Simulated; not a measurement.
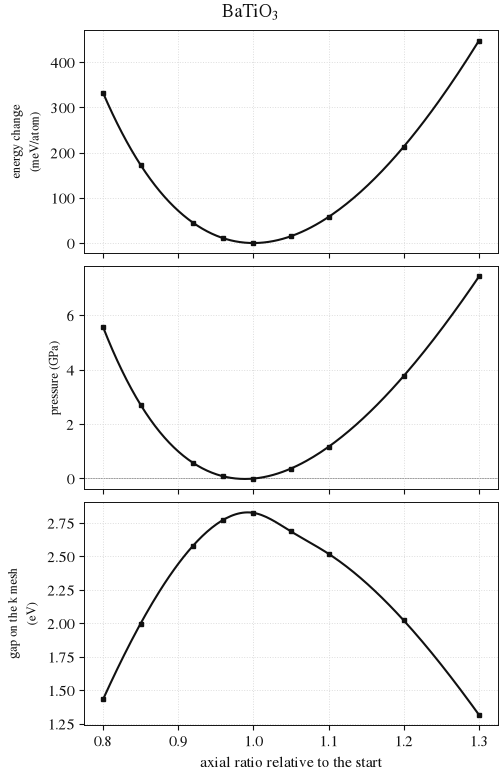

The picture above shows the energy change, pressure and gap on the k mesh against relative axial ratio for BaTiO₃, space group Amm2 (No. 38).

Starting cell:
```yaml
crystal:
  lattice:
    - [3.99514, 0.00000, 0.00000]
    - [0.00000, 2.84248, 2.84801]
    - [0.00000, -2.84248, 2.84801]
  atoms:
    - { symbol: Ba, position: [0.00000, 0.00441, 0.00441] }
    - { symbol: Ti, position: [0.50000, 0.51358, 0.51358] }
    - { symbol: O, position: [0.00000, 0.49471, 0.49471] }
    - { symbol: O, position: [0.50000, 0.49543, 0.98809] }
    - { symbol: O, position: [0.50000, 0.98809, 0.49543] }
```

Computed with an electronic-structure code: deformation of a crystal at fixed volume, lengths along the axis scaled against those across it, fractional coordinates fixed, by plane-wave density functional theory with PAW datasets, free energies less that of the undisturbed cell, pressure positive in compression; scalar-relativistic. Level: r2SCAN+U, no spin polarisation.

- wave cutoff: 500 eV
- k mesh: 6×6×6
- occupations: Gaussian
- smearing width: 0.05 eV
- k shift: (0, 0, 0) (mesh steps)
- start: relaxed
- path: axial
- axis direction: (0, 0, 1) (Cartesian unit vector)

### Where does the curve of the energy change have its lowest point?

The lowest computed point is at relative axial ratio 1.00 (0 meV/atom), and no other minimum shows.

### Read off the course of the pressure.

It goes from 5.577 GPa at relative axial ratio 0.80 to 7.432 GPa at 1.30, not monotonically, with a low of −0.003 GPa at 1.00.

### Does the gap close anywhere in the range?

It stays open and runs from 1.431 eV at relative axial ratio 0.80 to 1.316 eV at 1.30, with its largest value, 2.825 eV, at 1.00.

Limits of the calculation: the atomic fractions, and in a volume scan the shape, are frozen while scaling, which makes layered, chain and framework solids too stiff.

Timing: 9 of the runs behind this (r2SCAN+U single point; inputs of 5 atoms) needed 54 to 64 s of wall time each (median 56 s), on one thread of Intel Xeon at 2.5 GHz (Skylake/Cascade Lake). Launch command: `dft run input.yaml --threads 1 --pin off --max-ram 2560MiB --backend cpu --events-out ev --progress --plain --runs-dir out`. The hosts were shared, so the times are rough. The program was a development build.
